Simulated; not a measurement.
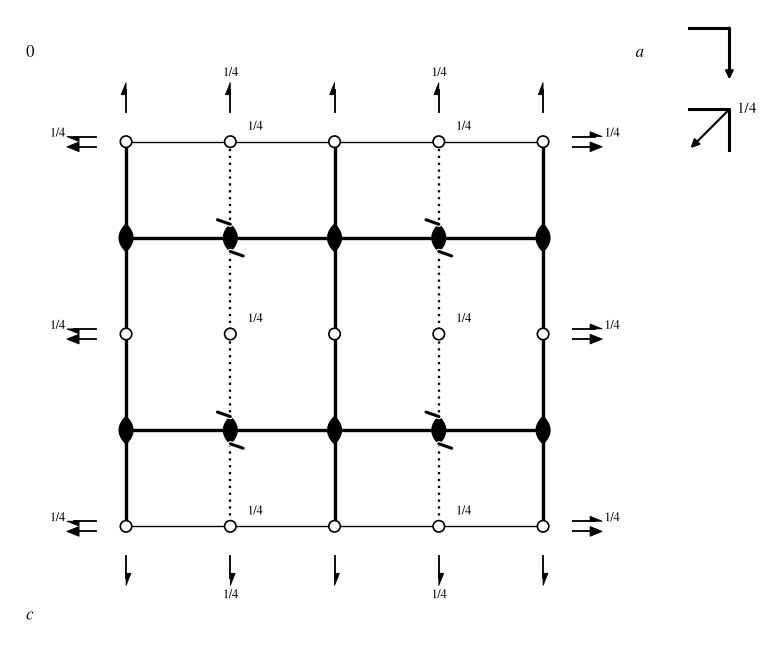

Symmetry elements of a space group, projected down b, computed from the operations of a computed or model structure of composition LiSi.

Symbols follow the International Tables: origin at the upper left, the third axis towards the viewer; heavy, dashed, dotted, dash-dotted and dash-dot-dot lines are mirror, in-plane glide, out-of-plane glide, diagonal (n; with arrows d) and double (e) glide planes seen edge on; arrows at the rim are 2 (full head) and 2₁ (half head) axes in the plane; the corner sign is a plane parallel to the page; fractions are heights. Handed screw axes carry their printed symbol instead of tails.

Which space group is it?

Cmcm (No. 63); C-centred orthorhombic, point group mmm, 16 general positions a cell.

List the elements shown.

2₁ axes along b at (1/4, 1/4), (1/4, 3/4), (3/4, 1/4), (3/4, 3/4); 2 axes along b at (1/4, 0), (1/4, 1/2), (3/4, 0), (3/4, 1/2); inversion centres at (0, 0), (0, 1/4; b height 1/4), (0, 1/2), (0, 3/4; b height 1/4), (1/2, 0), (1/2, 1/4; b height 1/4), (1/2, 1/2), (1/2, 3/4; b height 1/4); mirror planes normal to c, at z = 1/4, 3/4; mirror planes normal to a, at x = 0, 1/2; b glide planes normal to a, at x = 1/4, 3/4; a c glide plane normal to b at height 0; an n glide plane normal to b at height 1/4; 2 axes along a at height 0; 2₁ axes along a at height 1/4; 2₁ axes along c at heights 0, 1/4. Heights repeat every half period; positions are (c, a) fractions, modulo 1.

Write the general positions (in any order).

For each centring vector (0, 0, 0), (1/2, 1/2, 0):
x, y, z
−x, −y, −z
−x, −y, z+1/2
x, y, −z+1/2
x, −y, −z
−x, y, z
−x, y, −z+1/2
x, −y, z+1/2

Time and hardware: a run of the PBE cell relaxation behind this (4 atoms in its input) took 44 s of wall time on 2 threads of Intel Xeon Platinum 8259CL (Skylake/Cascade Lake), with a peak memory of 0.56 GiB. Launch command: `dft run input.yaml --threads 2 --pin off --max-ram 5120MiB --backend cpu --events-out ev --progress --plain --runs-dir out`. The host was shared, and the program was a development build.
